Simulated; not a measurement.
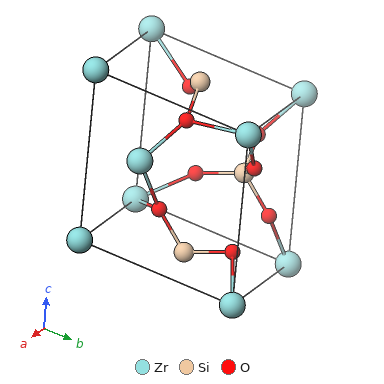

System: La on Zr in ZrSiO₄. The picture shows the cell.

The given structure:
```xyz
12
Lattice="-3.3388 3.3388 3.0117 3.3388 -3.3388 3.0117 3.3388 3.3388 -3.0117" Properties=species:S:1:pos:R:3 pbc="T T T"
Zr    0.0000    0.0000    0.0000
Zr    0.0000    3.3388    1.5058
Si    0.0000    0.0000    3.0117
Si    3.3388    0.0000    1.5058
O     3.3388    2.1115   -1.0860
O     4.5658    0.0003    0.4195
O     2.1115    0.0000    0.4198
O     0.0003    1.2270    1.9254
O     2.1118    3.3385    1.0863
O     3.3388    1.2273    2.5919
O     3.3385   -1.2270    2.5922
O     1.2273    0.0000    4.0977
```

How it was computed, with an electronic-structure code: plane-wave DFT with PAW datasets, no spin-orbit coupling: charge states of a defect in a supercell, each relaxed, energies with the Fermi level at the host's valence band top, point-charge and alignment terms added, levels over that top; states with a carrier in a band of the host get no energy and no level, and a charge is named only where none of them lies lower; host gap over the whole zone. Level: PBE.

host atoms in supercell 36; wave cutoff 420 eV; k mesh 2×2×2; k shift (0, 0, 0) (mesh steps); xc grid 2; gaussian smearing 0.02 eV; start displacement 0 Å; electrons started on no chosen atoms; host gap 4.591 eV.

Describe the result: the formation energy of each charge state against the Fermi level.

The stable charge changes at 0.68 eV (0/−1) above the valence band top. Of the charges run, the lowest is 0 at the valence band top, −1 at mid-gap and −1 at the conduction band bottom, 4.59 eV higher. With the Fermi level at mid-gap the formation energy is 2.1 eV against the elements' standard states.

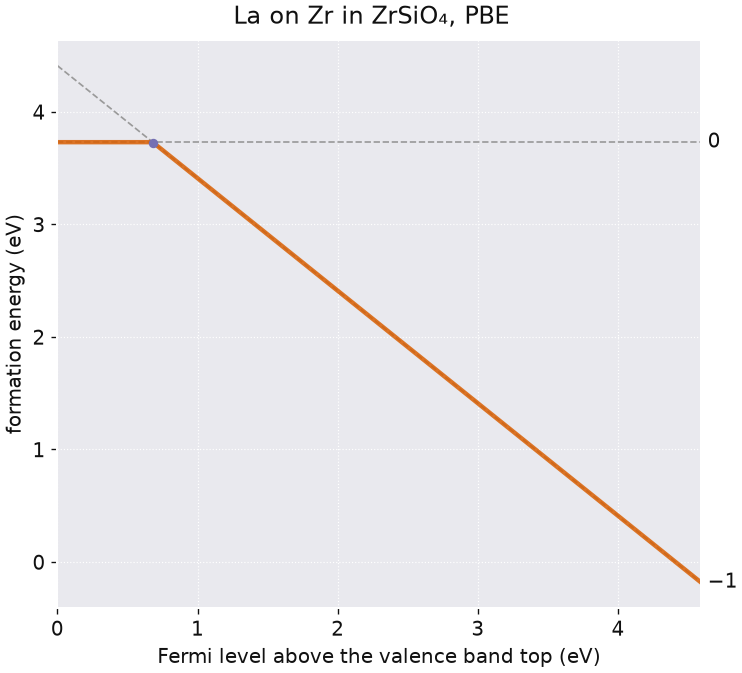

The thick line follows the lowest charge state; the axis spans the host's computed gap.

Caveats: no random start, atoms held to the supercell's symmetry; small supercell.

Wall-clock times with 36 atoms in the input: PBE single point, 4.2 s; PBE relaxation (2 runs), 23 to 52 s each. They ran on 8 threads of Arm Neoverse V1. Launch command: `dft run input.yaml --threads 8 --pin off --max-ram 16384MiB --backend cpu --events-out ev --progress --plain --runs-dir out`. This isn't a like-for-like benchmark. The machines were shared, and the program was a development build.
